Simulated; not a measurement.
# Ni: what the fields show

```
CELL_PARAMETERS angstrom
3.46315 0.00000 0.00000
0.00000 3.46315 0.00000
0.00000 0.00000 3.46315
ATOMIC_POSITIONS crystal
Ni 0.00000 0.00000 0.00000
Ni 0.50000 0.50000 0.00000
Ni 0.50000 0.00000 0.50000
Ni 0.00000 0.50000 0.50000
```

Space group Fm-3m; spin-polarised.

All numbers below come from an electronic-structure code, DFT PBEsol, scalar-relativistic, plane waves, PAW.

The density is the valence pseudo-density of a PAW calculation; it isn't the true density close to the nuclei.

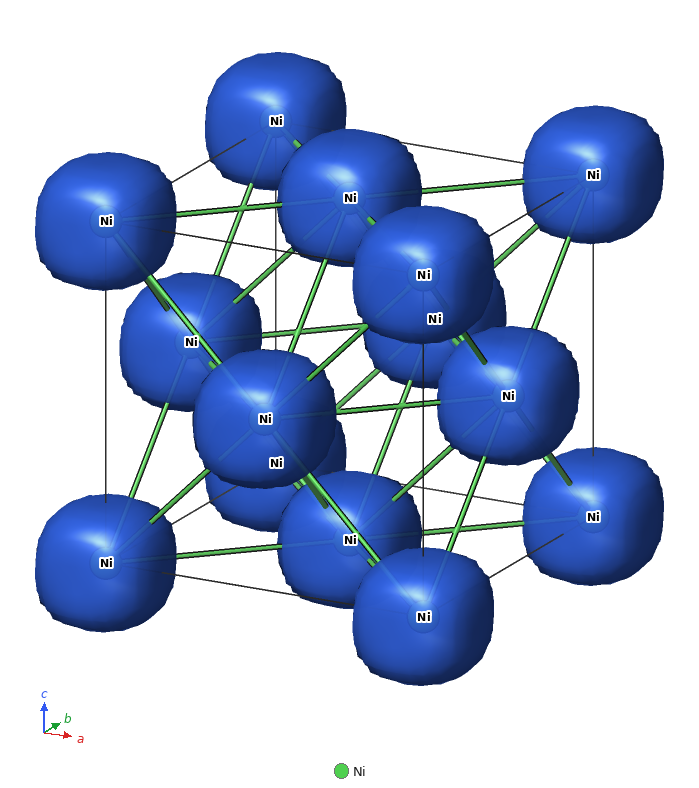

Figure 1. Isosurfaces of the magnetisation density (up minus down) at +0.1 (blue) and −0.1 e/Å³ (red), seen at an oblique angle. Sticks mark near contacts.

Question: Which atoms carry the moments, and with what signs?

Answer: The largest spin moments sit on Ni: +0.7 μB (×4) in one cell of 4 atoms: parallel main moments, as the calculation's own cell holds one site of this kind. The cell of the calculation (1 atoms) carries 0.6 μB of net spin moment. Only one sign reaches the isovalue.

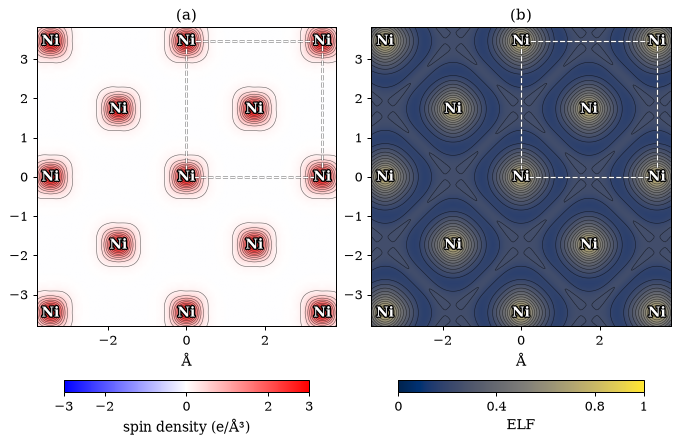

Figure 2. (a) spin density (up minus down); (b) ELF on the (001) plane of the conventional cell.

Question: Describe what can be read from this map.

Answer: Atoms in the plane: Ni. Ni–Ni (2.45 Å): the ELF is about 0.25 at the midpoint: no shared electron pair shows on this line. The features right at Ni lie inside the PAW spheres, where the map follows smoothed inner orbitals and isn't to be read closely.

Question: Metal or insulator at this level of theory?

Answer: It is gapless in this calculation (a metal or semimetal).

Cost: a run of the PBEsol cell relaxation behind this took 9.3 s of wall time on 4 threads of Arm Neoverse V1, with a peak memory of 0.36 GiB. Command: `dft run input.yaml --threads 4 --pin off --max-ram 11264MiB --backend cpu --events-out ev --progress --plain --runs-dir out`. The host was shared with other jobs. The program was a development build.
